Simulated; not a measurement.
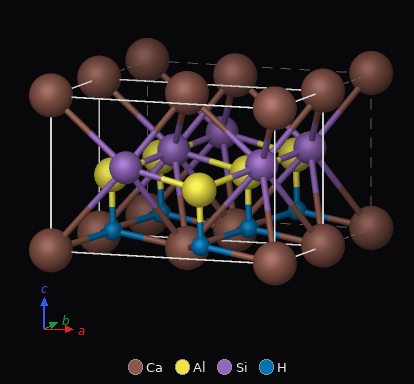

Ball-and-stick representation of a periodic structure, projected slightly off an axis. Shown are 1×2×1 repeats of the conventional unit cell, one of them outlined in solid lines.

Characterise what is shown.

- Chemical formula CaAlSiH.
- Space group Cm (No. 8), lattice base-centred monoclinic.
- Cell content 2 Ca, 2 Al, 2 Si, 2 H; Z = 2.
- Al is linked to three Si and one H in a distorted tetrahedral arrangement. Each Si atom is coordinated by six Ca and three Al. H bonds to three Ca and one Al in a distorted tetrahedral arrangement.
- With all bonds counted the structure is a three-dimensional framework. Leaving out the bonds to Ca, what remains is AlSiH layers parallel to (001).

The structure was taken from a structure listed in the Materials Project. The cell was then strained or its atoms displaced on purpose. The program was used for an electronic-structure calculation on it.

Timing: the PBE single point behind this (4 atoms in its input) needed 2.3 min of wall time on one thread (processor not recorded). Command: `dft run input.yaml --threads 1 --pin off --max-ram 1331MiB --backend cpu --events-out ev --progress --plain --runs-dir out`. The program was a development build.
